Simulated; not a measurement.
**Mending a single-point calculation on FeCO₃**

System: FeCO₃ (10 atoms in the cell).
Method of the first run: DFT, PBE, plane waves, PAW, Ueff = 4.91 eV on Fe d, no spin polarisation.

The structure derives from an entry of the Crystallography Open Database. Some settings of this run were made unusual or wrong on purpose. Text and figures count atoms from 1; the logs count them from 0 in places.

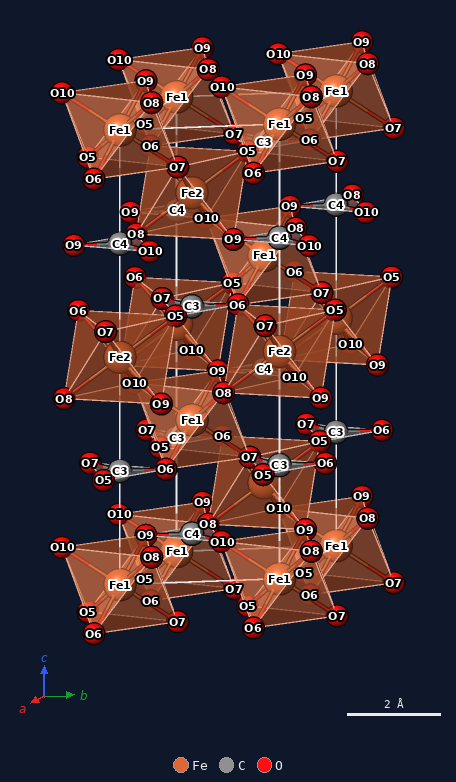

Fig. 1: The input geometry (polyhedral view of the cell 3 times as large as that of the calculation, set on its symmetry axes, seen slightly off an axis; polyhedra are completed across the faces of the cell; atoms are numbered from 1 in the order of the input).

### Input file, the first run
```yaml
crystal:
  lattice:
    - [1.74637013, 1.00826768, 3.35242818]
    - [-1.74637013, 1.00826768, 3.35242818]
    - [0.0, -2.01653536, 3.35242818]
  atoms:
    - { symbol: Fe, position: [0.0, 0.0, 0.0] }
    - { symbol: Fe, position: [0.5, 0.5, 0.5] }
    - { symbol: C, position: [0.25, 0.25, 0.25] }
    - { symbol: C, position: [0.75, 0.75, 0.75] }
    - { symbol: O, position: [0.5386, 0.9614, 0.25] }
    - { symbol: O, position: [0.25, 0.5386, 0.9614] }
    - { symbol: O, position: [0.9614, 0.25, 0.5386] }
    - { symbol: O, position: [0.4614, 0.0386, 0.75] }
    - { symbol: O, position: [0.75, 0.4614, 0.0386] }
    - { symbol: O, position: [0.0386, 0.75, 0.4614] }
  symmetry: { tolerance: 0.0003 }
kpoints:
  mp_grid: { grid: [5, 5, 5], shift: [0, 0, 0] }
magnetization:
  spin_polarized: false
scf:
  occupations: { method: fermi_dirac, width: 0.0571 }
  max_iter: 60
hamiltonian:
  pseudopotentials: { kind: paw }
  xc: pbe
  hubbard:
    projectors: all-electron-ortho-atomic
    sites: [{ species: Fe, l: d, u_eff: 4.91 }]
basis:
  ecutwfc: 420
output:
  forces: true
  stress: true
  eigenvalues: true
```

Command:
```bash
dft run input.yaml --threads 1 --pin off --max-ram 2560MiB --backend cpu --events-out ev --progress --plain --runs-dir out
```

Hardware: 1 thread of Intel Xeon (Granite Rapids), 192 GiB of memory available, shared host.

### Output, shortened to warnings, some set-up lines, iterations and results (the first run)
```
Warning: crystal.lattice misses the space group found at crystal.symmetry.tolerance 3.0e-4 in a digit that the deck types, which is why this is a warning: making the lattice exact moves one of its numbers by a whole unit of that number's last typed decimal, or more. The operation that it misses by the most changes a squared length by the fraction 7.13e-7. The run uses the lattice that is a …
Basis set: ecut = 420 eV, 713 PW (Γ), exchange–correlation on 54×54×54 points (8 copies of the dense FFT grid, shifted against one another)
Symmetry: 12 space group operations
k-points: 19 of 125
Initial density: superposition of atomic densities (chi_scale 0.1, normalization cell, long waves of neutral atoms under a Hubbard term (reshape's long-wave potential 0.00 eV rms, cloud 1.98 Å wide))
[...]
SCF iter   1: F=—  HF=-12786.574274 eV  |F-HF|=—  |Δ(HF+E_count)|=         —  Δρ=4.53e-1  dr2=4.52e1  ethr=3.10e-3  ⟨swp⟩=8.9  Hψ=4766  notcnv=0  defer=15
SCF iter   2: F=—  HF=-12781.434701 eV  |F-HF|=—  |Δ(HF+E_count)|=    5.14e0  Δρ=3.64e-1  dr2=3.03e1  ethr=3.10e-3  ⟨swp⟩=5.1  Hψ=2865  notcnv=0  defer=50
SCF iter   3: F=—  HF=-12775.886186 eV  |F-HF|=—  |Δ(HF+E_count)|=    5.55e0  Δρ=1.27e-1  dr2=3.76e0  ethr=3.10e-3  ⟨swp⟩=4.9  Hψ=2578  notcnv=0  defer=74
SCF iter   4: F=—  HF=-12775.838797 eV  |F-HF|=—  |Δ(HF+E_count)|=   4.74e-2  Δρ=4.13e-2  dr2=2.87e-1  ethr=3.10e-3  ⟨swp⟩=3.2  Hψ=1415  notcnv=0  defer=69
SCF iter   5: F=—  HF=-12775.997567 eV  |F-HF|=—  |Δ(HF+E_count)|=   1.59e-1  Δρ=6.45e-3  dr2=4.32e-3  ethr=3.77e-4  ⟨swp⟩=3.4  Hψ=1783  notcnv=0  defer=69
SCF iter   6: F=—  HF=-12776.004201 eV  |F-HF|=—  |Δ(HF+E_count)|=   6.63e-3  Δρ=2.18e-3  dr2=8.43e-4  ethr=5.69e-6  ⟨swp⟩=2.6  Hψ=1662  notcnv=0  defer=69
SCF iter   7: F=—  HF=-12776.004193 eV  |F-HF|=—  |Δ(HF+E_count)|=   8.26e-6  Δρ=2.44e-4  dr2=4.67e-6  ethr=1.11e-6  ⟨swp⟩=3.2  Hψ=1873  notcnv=0  defer=69
SCF iter   8: F=—  HF=-12776.004192 eV  |F-HF|=—  |Δ(HF+E_count)|=   4.99e-7  Δρ=3.38e-5  dr2=1.37e-7  ethr=6.15e-9  ⟨swp⟩=2.5  Hψ=1692  notcnv=0  defer=69
SCF iter   9: F=-12776.004192 eV  HF=-12776.004192 eV  |F-HF|=2.07e-9  |Δ(HF+E_count)|=   8.45e-8  Δρ=7.62e-6  dr2=1.02e-8  ethr=1.32e-10  ⟨swp⟩=17.4  Hψ=5744  notcnv=0
SCF 1 converged in 9 iterations: F = -12776.004192 eV  dr2 = 1.02e-8
SCF converged after 9 iterations
Free energy (F): -12776.004192 eV
Harris-Foulkes:  -12776.004192 eV  (|F-HF|=2.07e-9)
Internal energy: -12776.004192 eV  (E = F + TS)
E sigma→0 (E₀):  -12776.004192 eV
Fermi energy:    33.899806 eV
--- Per-component energies (eV) ---
  E_band       = 644.819026
  E_kinetic    = 2260.338944
  E_local      = -4538.636432  (includes V_loc(G=0)·N_el)
  E_nonlocal   = 885.588769
  E_hartree    = 2012.118904
  E_xc         = -827.277470
  E_vxc        = -1059.942604  (∫ρ·V_xc dr)
  E_hubbard    = 6.070556  (on-site DFT+U / exact-exchange correction)
  E_vhub       = -22.534744  (the Hubbard potential's part of the band-sum identity)
  E_paw        = -3945.656022  (= ΣΔE_a)
  E_vpaw       = -904.244858  (= ΣTr[D̂ρ^β])
  E_aug_tail   = 0.019387  (compensation charges beyond the density's cutoff)
  E_ewald      = -8628.570828
  E_smearing   = -0.000000  (= −TS)
  E_closure    = 0.000000  (closes the sum)
  Σ components = -12776.004192   (vs F -12776.004192, Δ=0.00e0)
--- Forces (eV/Å), atoms counted from 1 ---
  atom   1  Fe     0.00000000     0.00000000    -0.00000000
  atom   2  Fe     0.00000000     0.00000000     0.00000000
  atom   3  C     -0.00000000    -0.00000000     0.00000000
  atom   4  C      0.00000000     0.00000000     0.00000000
  atom   5  O     25.42094886    -0.00000000     0.00000000
  atom   6  O    -12.71047443    22.01518750    -0.00000000
  atom   7  O    -12.71047443   -22.01518750    -0.00000000
  atom   8  O    -25.42094886    -0.00000000    -0.00000000
  atom   9  O     12.71047443   -22.01518750     0.00000000
  atom  10  O     12.71047443    22.01518750     0.00000000
  max |Σ_I F_I| component: 5.33e-15 eV/Å
--- Stress (GPa, compression-positive) ---
     1362.928925       0.000000       0.000000
        0.000000    1362.928925       0.000000
        0.000000       0.000000     774.804998
  P = ⅓ Tr σ = 1166.8876 GPa (11668.876 kbar)
Occupation matrices written to [file]
```

**What went wrong, and how is the input to be mended?**

This input holds a deliberate fault: a lattice far too small (`crystal.lattice`). The atoms are squeezed together and the pressure is enormous. The run converged all the same; its numbers are those of the faulty input and shouldn't be used. Warnings of the run: the structure was made exactly symmetric.

A run of the same system that converges differs from this input as follows (lines with − go, lines with + come):
```diff
-    - [1.74637013, 1.00826768, 3.35242818]
-    - [-1.74637013, 1.00826768, 3.35242818]
-    - [0.0, -2.01653536, 3.35242818]
+    - [2.18296266, 1.2603346, 4.19053522]
+    - [-2.18296266, 1.2603346, 4.19053522]
+    - [0.0, -2.5206692, 4.19053522]
-  max_iter: 60
```

### Output, shortened to warnings, some set-up lines, iterations and results (the second run)
```
Warning: crystal.lattice misses the space group found at crystal.symmetry.tolerance 3.0e-4 in a digit that the deck types, which is why this is a warning: making the lattice exact moves one of its numbers by a whole unit of that number's last typed decimal, or more. The operation that it misses by the most changes a squared length by the fraction 7.15e-7. The run uses the lattice that is a …
Basis set: ecut = 420 eV, 1365 PW (Γ), exchange–correlation on 72×72×72 points (8 copies of the dense FFT grid, shifted against one another)
Symmetry: 12 space group operations
k-points: 19 of 125
Initial density: superposition of atomic densities (chi_scale 0.1, normalization cell, long waves of neutral atoms under a Hubbard term (reshape's long-wave potential 0.01 eV rms, cloud 1.98 Å wide))
[...]
SCF iter   1: F=—  HF=-12869.393691 eV  |F-HF|=—  |Δ(HF+E_count)|=         —  Δρ=4.71e-1  dr2=1.58e2  ethr=3.10e-3  ⟨swp⟩=7.1  Hψ=3656  notcnv=0  defer=1
SCF iter   2: F=—  HF=-12862.998204 eV  |F-HF|=—  |Δ(HF+E_count)|=    6.40e0  Δρ=3.58e-1  dr2=4.83e1  ethr=3.10e-3  ⟨swp⟩=4.4  Hψ=3002  notcnv=0  defer=45
SCF iter   3: F=—  HF=-12854.411783 eV  |F-HF|=—  |Δ(HF+E_count)|=    8.59e0  Δρ=1.23e-1  dr2=4.02e0  ethr=3.10e-3  ⟨swp⟩=4.0  Hψ=2238  notcnv=0  defer=72
SCF iter   4: F=—  HF=-12856.176190 eV  |F-HF|=—  |Δ(HF+E_count)|=    1.76e0  Δρ=4.71e-2  dr2=6.68e-1  ethr=3.10e-3  ⟨swp⟩=3.0  Hψ=1923  notcnv=0  defer=72
SCF iter   5: F=—  HF=-12856.687924 eV  |F-HF|=—  |Δ(HF+E_count)|=   5.12e-1  Δρ=1.10e-2  dr2=5.21e-2  ethr=8.79e-4  ⟨swp⟩=4.0  Hψ=1985  notcnv=0  defer=72
SCF iter   6: F=—  HF=-12856.694067 eV  |F-HF|=—  |Δ(HF+E_count)|=   6.14e-3  Δρ=6.13e-3  dr2=1.36e-2  ethr=6.86e-5  ⟨swp⟩=2.4  Hψ=1491  notcnv=0  defer=72
SCF iter   7: F=—  HF=-12856.696529 eV  |F-HF|=—  |Δ(HF+E_count)|=   2.46e-3  Δρ=1.06e-3  dr2=4.62e-4  ethr=1.79e-5  ⟨swp⟩=2.0  Hψ=1399  notcnv=0  defer=72
SCF iter   8: F=—  HF=-12856.696843 eV  |F-HF|=—  |Δ(HF+E_count)|=   3.14e-4  Δρ=3.96e-4  dr2=4.90e-5  ethr=6.08e-7  ⟨swp⟩=2.0  Hψ=1562  notcnv=0  defer=72
SCF iter   9: F=—  HF=-12856.696867 eV  |F-HF|=—  |Δ(HF+E_count)|=   2.40e-5  Δρ=1.40e-4  dr2=1.17e-5  ethr=6.45e-8  ⟨swp⟩=2.3  Hψ=1195  notcnv=0  defer=72
SCF iter  10: F=—  HF=-12856.696868 eV  |F-HF|=—  |Δ(HF+E_count)|=   8.65e-7  Δρ=5.44e-5  dr2=1.47e-6  ethr=1.54e-8  ⟨swp⟩=2.0  Hψ=963  notcnv=0  defer=72
SCF iter  11: F=-12856.696868 eV  HF=-12856.696868 eV  |F-HF|=3.13e-8  |Δ(HF+E_count)|=   4.13e-7  Δρ=1.65e-5  dr2=9.47e-8  ethr=1.32e-10  ⟨swp⟩=14.9  Hψ=5603  notcnv=0
SCF 1 converged in 11 iterations: F = -12856.696868 eV  dr2 = 9.47e-8
SCF converged after 11 iterations
Free energy (F): -12856.696868 eV
Harris-Foulkes:  -12856.696868 eV  (|F-HF|=3.13e-8)
Internal energy: -12856.696868 eV  (E = F + TS)
E sigma→0 (E₀):  -12856.696868 eV
Fermi energy:    14.878091 eV
--- Per-component energies (eV) ---
  E_band       = -452.513429
  E_kinetic    = 1973.510195
  E_local      = -6751.232903  (includes V_loc(G=0)·N_el)
  E_nonlocal   = 795.531979
  E_hartree    = 2690.280512
  E_xc         = -776.788139
  E_vxc        = -991.367949  (∫ρ·V_xc dr)
  E_hubbard    = 3.571740  (on-site DFT+U / exact-exchange correction)
  E_vhub       = -25.444825  (the Hubbard potential's part of the band-sum identity)
  E_paw        = -3888.730459  (= ΣΔE_a)
  E_vpaw       = -834.108954  (= ΣTr[D̂ρ^β])
  E_aug_tail   = 0.016875  (compensation charges beyond the density's cutoff)
  E_ewald      = -6902.856668
  E_smearing   = -0.000000  (= −TS)
  E_closure    = -0.000000  (closes the sum)
  Σ components = -12856.696868   (vs F -12856.696868, Δ=0.00e0)
--- Forces (eV/Å), atoms counted from 1 ---
  atom   1  Fe     0.00000000     0.00000000     0.00000000
  atom   2  Fe     0.00000000     0.00000000    -0.00000000
  atom   3  C      0.00000000    -0.00000000     0.00000000
  atom   4  C     -0.00000000     0.00000000    -0.00000000
  atom   5  O      0.22811079    -0.00000000    -0.00000000
  atom   6  O     -0.11405539     0.19754974     0.00000000
  atom   7  O     -0.11405539    -0.19754974    -0.00000000
  atom   8  O     -0.22811079     0.00000000     0.00000000
  atom   9  O      0.11405539    -0.19754974    -0.00000000
  atom  10  O      0.11405539     0.19754974     0.00000000
  max |Σ_I F_I| component: 5.55e-17 eV/Å
--- Stress (GPa, compression-positive) ---
       61.006519      -0.000000      -0.000000
       -0.000000      61.006519       0.000000
       -0.000000       0.000000      56.689523
  P = ⅓ Tr σ = 59.5675 GPa (595.675 kbar)
Occupation matrices written to [file]
```

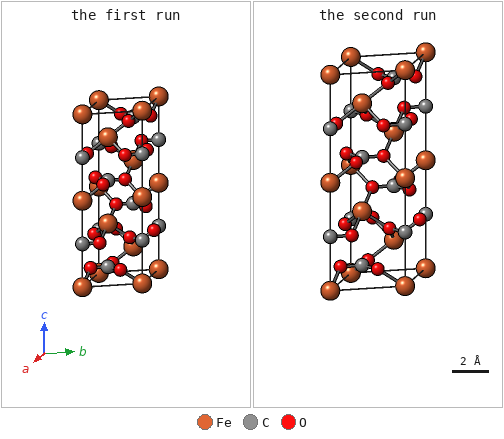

Fig. 2: The two input geometries at one scale (ball-and-stick view of the cell 3 times as large as that of the calculation, set on its symmetry axes, seen slightly off an axis). The atoms keep their places relative to the cell (all moves are under 0.005 Å). Cell: a = b 3.493 → 4.366 Å (+25.0 %), c 10.057 → 12.572 Å (+25.0 %). Volume +95.3 %. Among the contacts that change: Fe–O 1.505 → 1.881 Å, C–O 1.008 → 1.260 Å.

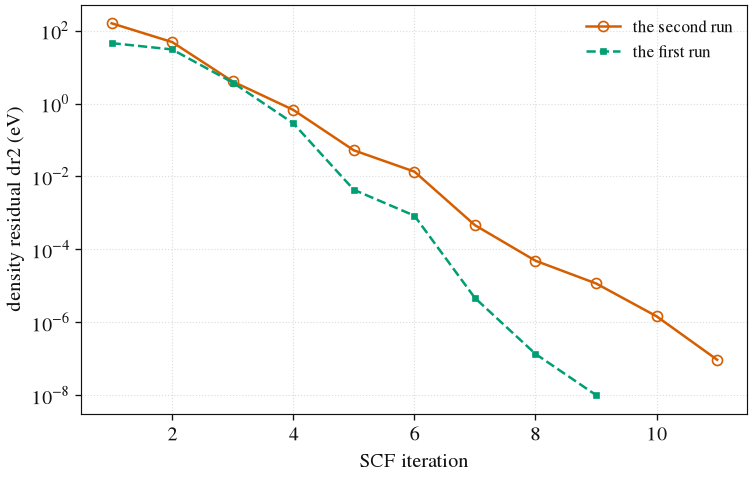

Fig. 3: Convergence of the two runs: density residual dr2 against the SCF iteration. The second run takes 11 iterations in all, and the first run takes 9.

### The two runs side by side

```tsv
quantity	the first run	the second run
outcome	converged	converged
free energy per atom (eV)	−1277.6004	−1285.6697
gap on the mesh (eV)	2.80	2.96
pressure (GPa)	1166.89	59.57
volume per atom (Å³)	3.54	6.92
largest force (eV/Å)	25.421	0.228
SCF iterations	9	11
irreducible k-points	19	19
plane waves at Γ	713	1365
wall time (shared host)	5.5 s	4.9 s
```

With the same functional and potentials, the second run lies 8069.3 meV per atom lower. The gap on the mesh goes from 2.80 to 2.96 eV. The pressure goes from 1166.89 to 59.57 GPa. The largest force goes from 25.421 to 0.228 eV/Å. The volume per atom goes from 3.54 to 6.92 Å³. The SCF takes 11 iterations against 9. The plane waves at Γ go from 713 to 1365.

Notes on the second run: Warnings of the run: the structure was made exactly symmetric. The cell is under a pressure of 60 GPa at this level, so it is not at its equilibrium volume.
